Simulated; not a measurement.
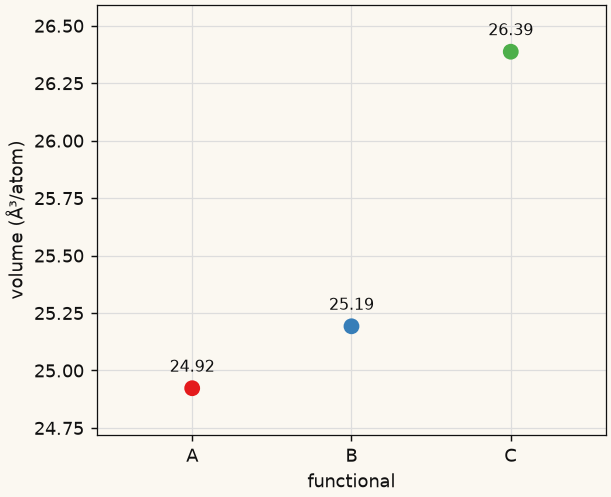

The plot gives the computed volume by functional for Sn₄Au, space group Ccce (No. 68). The labels are replaced by letters. In alphabetical order the cases are: PBE; PBE+D3(BJ); PBEsol.

Cell as given: a = 6.807 Å, b = 6.807 Å, c = 6.567 Å, α = 90.00°, β = 90.00°, γ = 123.02°; 10 atoms.

How it was computed, with an electronic-structure code: volume and cell lengths of one structure relaxed by several density functionals; plane waves with PAW datasets, Γ-centred k mesh. All runs: no spin polarisation.

| setting | value |
| --- | --- |
| occupations | Gaussian |
| smearing width | 0.1 eV |

The space group named is that of the starting cell.

Which letter stands for which functional?

Answer. A: PBEsol (24.9 Å³/atom); B: PBE+D3(BJ) (25.2 Å³/atom); C: PBE (26.4 Å³/atom).

Time and hardware: 3 of the runs behind this (inputs of 10 atoms) needed 3 to 3.7 min of wall time each, on 2 threads of Intel Xeon Platinum 8259CL (Skylake/Cascade Lake). The hosts were shared, so the times are rough. The program was a development build.
